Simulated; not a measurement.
# CsCdF3: one candidate structure

Aim: relax CsCdF3 from this start, structure listed in a database for this formula (Pm-3m, No. 221), and see where it ends.

Method: DFT PBE, scalar-relativistic, plane waves, PAW.

## (1) The starting structure

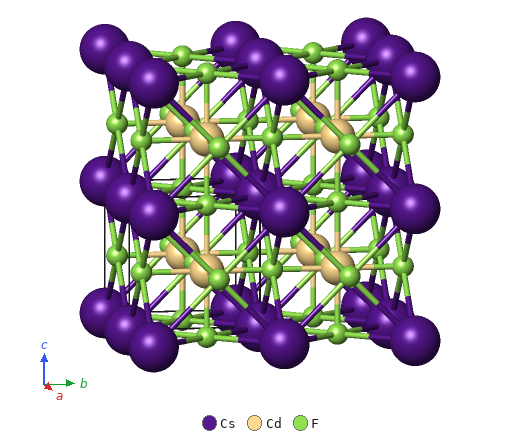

Start, viewed slightly off an axis; caesium purple, cadmium orange, fluorine green. 2×2×2 cells are drawn. Atoms on the faces are drawn again on the opposite ones.

Structure file:

```
CELL_PARAMETERS angstrom
4.48681 0.00000 0.00000
0.00000 4.48681 0.00000
0.00000 0.00000 4.48681
ATOMIC_POSITIONS crystal
Cs 0.00000 0.00000 0.00000
Cd 0.50000 0.50000 0.50000
F 0.00000 0.50000 0.50000
F 0.50000 0.00000 0.50000
F 0.50000 0.50000 0.00000
```

## (2) A first look at the start

The input, input.yaml:

```yaml
crystal:
  lattice:
    - [4.48681068, 0.0, 0.0]
    - [0.0, 4.48681068, 0.0]
    - [0.0, 0.0, 4.48681068]
  atoms:
    - { symbol: Cs, position: [0.0, 0.0, 0.0] }
    - { symbol: Cd, position: [0.5, 0.5, 0.5] }
    - { symbol: F, position: [0.0, 0.5, 0.5] }
    - { symbol: F, position: [0.5, 0.0, 0.5] }
    - { symbol: F, position: [0.5, 0.5, 0.0] }
basis:
  ecutwfc: 420
kpoints:
  mp_grid: { grid: [4, 4, 4] }
hamiltonian:
  xc: pbe
scf:
  occupations: { method: gaussian, width: 0.1 }
  lower_state_search: "off"
output:
  forces: true
  stress: true
  eigenvalues: true
```

The run is started by

```sh
$ dft run input.yaml --threads 1 --pin off --max-ram 2560MiB --backend cpu --events-out ev --progress --plain --runs-dir out
```

Log:

```text
[... 35 lines left out ...]
SCF 1 converged in 6 iterations: F = -16354.189506 eV  dr2 = 1.84e-8
SCF converged after 6 iterations
Free energy (F): -16354.189506 eV
Harris-Foulkes:  -16354.189506 eV  (|F-HF|=2.24e-9)
Internal energy: -16354.189506 eV  (E = F + TS)
E sigma→0 (E₀):  -16354.189506 eV
Fermi energy:    6.521976 eV
--- Per-component energies (eV) ---
  E_band       = -586.834085
  E_kinetic    = 1268.472365
  E_local      = -6245.832756  (includes V_loc(G=0)·N_el)
  E_nonlocal   = 287.453200
  E_hartree    = 2761.328625
  E_xc         = -591.106588
  E_vxc        = -655.686336  (∫ρ·V_xc dr)
  E_paw        = -9754.560734  (= ΣΔE_a)
  E_vpaw       = -763.911904  (= ΣTr[D̂ρ^β])
  E_aug_tail   = 0.006193  (compensation charges beyond the density's cutoff)
  E_ewald      = -4079.949810
  E_smearing   = -0.000000  (= −TS)
  E_closure    = 0.000000  (closes the sum)
  Σ components = -16354.189506   (vs F -16354.189506, Δ=0.00e0)
--- Forces (eV/Å), atoms counted from 1 ---
  atom   1  Cs    -0.00000000     0.00000000    -0.00000000
  atom   2  Cd     0.00000000    -0.00000000     0.00000000
  atom   3  F      0.00000000    -0.00000000    -0.00000000
  atom   4  F      0.00000000    -0.00000000    -0.00000000
  atom   5  F      0.00000000     0.00000000     0.00000000
  max |Σ_I F_I| component: 4.81e-28 eV/Å
--- Stress (GPa, compression-positive) ---
        2.638750       0.000000       0.000000
       -0.000000       2.638750       0.000000
        0.000000       0.000000       2.638750
  P = ⅓ Tr σ = 2.6387 GPa (26.387 kbar)
--- Band table (eV; the first three rows and the last of 10) ---
  k-point 0: bands = ["-94.1409", "-55.2511", "-55.2511", "-55.2511", "-15.7120", "-15.3800", "-15.3800", "-13.1791", "-0.2917", "-0.2917", "-0.2917", "-0.1827", "-0.1827", "-0.1827", "0.1884", "0.1884", "2.1558", "2.1558", "2.1558", "3.3875", "3.3875", "3.3875", "3.7252", "3.7252", "3.7252", "8.2060", "12.3973", "12.3973", "14.7207"]
  k-point 1: bands = ["-94.1409", "-55.2512", "-55.2511", "-55.2511", "-15.6487", "-15.3929", "-15.3788", "-13.2002", "-0.6617", "-0.4756", "-0.4756", "-0.1904", "-0.1811", "0.0635", "0.0635", "0.1890", "2.0961", "2.0961", "2.7502", "3.3141", "3.3920", "3.3920", "3.4031", "3.6892", "3.6892", "9.1968", "12.7850", "12.9219", "14.7994"]
  k-point 2: bands = ["-94.1409", "-55.2513", "-55.2511", "-55.2511", "-15.5630", "-15.4276", "-15.3775", "-13.2213", "-1.1425", "-0.5692", "-0.5692", "-0.2355", "-0.1796", "0.1896", "0.2401", "0.2401", "2.0023", "2.0023", "2.9769", "3.2430", "3.2729", "3.3721", "3.3721", "3.6941", "3.6941", "10.6078", "12.4160", "13.2227", "14.5970"]
  k-point 9: bands = ["-94.1409", "-55.2513", "-55.2513", "-55.2513", "-15.3966", "-15.3966", "-15.3966", "-13.2017", "-1.3021", "-1.3021", "-1.1434", "-1.1434", "-1.1434", "0.1480", "0.1480", "0.1480", "0.2581", "3.7775", "3.7775", "3.7775", "3.8047", "3.8047", "3.8047", "4.8320", "4.8320", "12.0702", "12.0702", "12.0702", "13.1918"]
```

It took 1.2 s on 1 thread of Oxide Virtual Turin-like (Zen 5), shared host; peak memory 0.37 GiB.

From the probe: pressure 2.6 GPa, largest force 0.00 eV/Å, gap on this mesh 3.37 eV. By this gap the next run takes a mesh of 6×6×6 and a smearing of 0.02 eV.

(Continued in part 2 of 3.)
